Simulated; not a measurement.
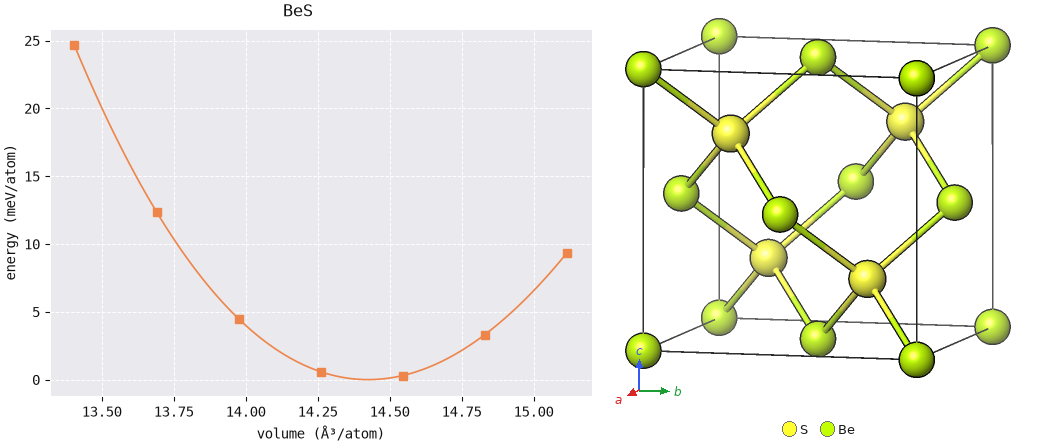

Plotted: energy against volume for BeS, space group F-43m (No. 216). The conventional cell is drawn beside the plot.

Starting cell:
```
S Be
1.0
     0.00000    2.42500    2.42500
     2.42500    0.00000    2.42500
     2.42500    2.42500    0.00000
S Be
1 1
Direct
  0.75000 0.75000 0.75000
  0.00000 0.00000 0.00000
```

Method: plane-wave DFT, no spin polarisation; energies at scaled volumes of the given cell, shape and fractions fixed, counted from the fit's minimum, third-order Birch-Murnaghan fit. Level: r2SCAN.

```csv
setting,value
k mesh,9×9×9
occupations,Fermi–Dirac
smearing width,0.05 eV
potentials,built-in PAW
wave cutoff,500 eV
density cutoff,2000 eV
```

This calculation gives: equilibrium volume 14.43 Å³/atom and bulk modulus 97.5 GPa.

Now the level changes from r2SCAN to LDA. The second calculation uses wave cutoff 420.0 eV. What happens?

The equilibrium volume falls from 14.43 to 13.79 Å³/atom (−4.4 %) and the bulk modulus rises from 97.5 to 102.2 GPa (+4.8 %).

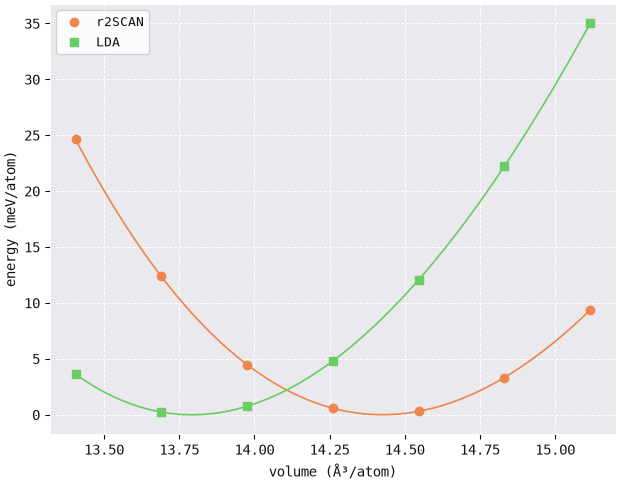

The two results together.

V0 and the bulk modulus come from third-order Birch–Murnaghan fits.

Cost: 16 timed runs behind this (inputs of 2 atoms) needed 0.91 to 11 s of wall time each (median 1.5 s), on 1 to 2 threads of Arm Neoverse V1 or Intel Xeon at 2.3 GHz. The hosts were shared with other jobs. The program was a development build.
